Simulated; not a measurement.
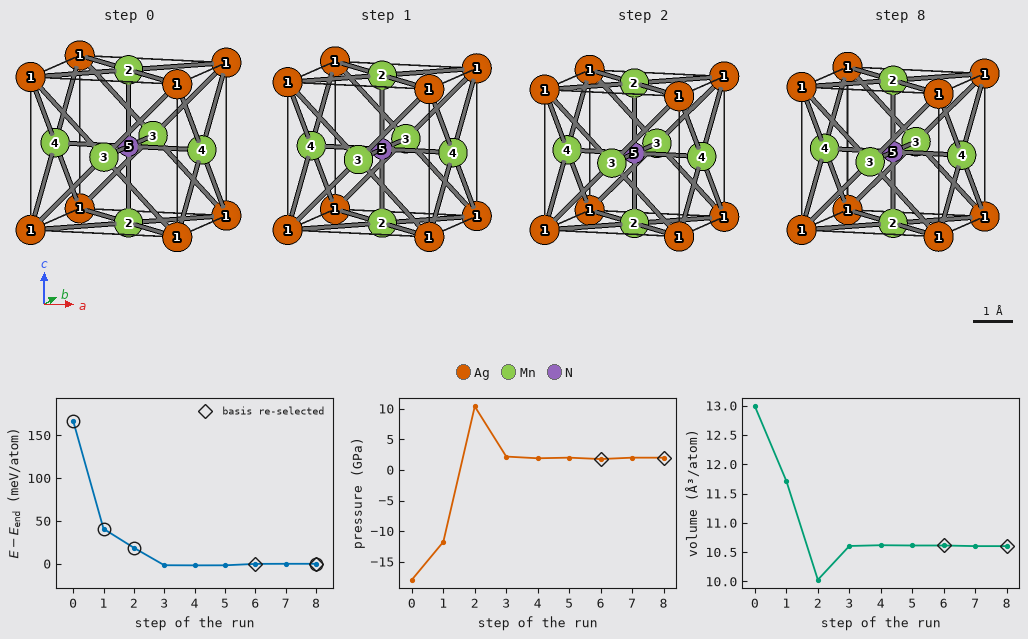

Frames of a relaxation of a crystal of Mn3AgN (set up in Pm-3m), marked on the history of the run. Style: ball-and-stick. Shown: the cell of the calculation, slightly off an axis.

The run lets cell and atoms move.

Computed with an electronic-structure code, Kohn-Sham DFT of a periodic cell, LDA, built-in PAW.

The input:
```yaml
crystal:
  lattice:
    - [4.0195, 0.0, 0.0]
    - [0.0, 4.0195, 0.0]
    - [0.0, 0.0, 4.0195]
  atoms:
    - { symbol: Ag, position: [0.0, 0.0, 0.0] }
    - { symbol: Mn, position: [0.5, 0.5, 0.0], spin: 4.0 }
    - { symbol: Mn, position: [0.5, 0.0, 0.5], spin: 4.0 }
    - { symbol: Mn, position: [0.0, 0.5, 0.5], spin: 4.0 }
    - { symbol: "N", position: [0.5, 0.5, 0.5] }
hamiltonian:
  xc: lda
  pseudopotentials: { kind: paw }
magnetization:
  spin_polarized: true
kpoints:
  mp_grid: { grid: [5, 5, 5] }
scf:
  occupations: { method: fermi_dirac, width: 0.05 }
output:
  forces: true
  stress: true
  eigenvalues: true
relax:
  f_tol: 0.01
  max_steps: 40
  cell: { stress_tol: 0.05, p_target: 2.0 }
```

Command:
```bash
dft run input.yaml --threads 2 --pin off --max-ram 5632MiB --backend cpu --events-out ev --progress --plain --runs-dir out
```

Q: What happens along the run?

A: The atoms keep their places relative to the cell (all moves are under 0.005 Å). The volume changes by −18.4 %, with a = b = c 4.019 → 3.757 Å (−6.5 %). Near-neighbour distances that change, for instance: Ag1–Mn2 2.842 → 2.656 Å, Mn2–Mn3 2.842 → 2.656 Å, Mn2–N5 2.010 → 1.878 Å. The space group stays Pm-3m (No. 221). After 6 accepted moves (8 points after the start) the energy has fallen by 167 meV per atom. With the target pressure of 2 GPa, the enthalpy E + pV changes by −197 meV per atom. All forces vanish by symmetry, so only the cell relaxes. Pressure: −17.95 GPa at the start and 2.00 GPa at the end. The SCF was repeated twice at an unchanged geometry on a basis and grid sized afresh for the cell, which shifted the energy by 1.7 meV per atom at most. The program noted that the starting moments weren't kept. The run may lie on a higher electronic state than the lowest, so the end point isn't shown to be the ground-state structure. From step 0 to 1: volume −9.8 %, energy −126 meV per atom. From step 1 to 2: volume −14.4 %, energy −22.2 meV per atom. From step 2 to 8: volume +5.7 %, energy −18.7 meV per atom.

```tsv
step	E − E(0), meV/atom	pressure, GPa	volume, Å³/atom	note
0	0.00	-17.95	12.988	
1	-126.05	-11.76	11.714	
2	-148.21	10.37	10.029	
3	-168.55	2.18	10.606	
4	-168.69	1.90	10.619	
5	-168.64	2.00	10.614	
6	-166.99	1.77	10.614	same geometry, new basis
7	-166.88	2.00	10.604	
8	-166.88	2.00	10.604	same geometry, new basis
```

Limits of the set-up: only the magnetic order of this start and cell was tried (total moment 4.8 μB per cell).

Run time: the LDA cell relaxation behind this (5 atoms in its input) took 26 s on 2 threads of Arm Neoverse V1, with a peak memory of 0.37 GiB. The host was shared, and the program was a development build.
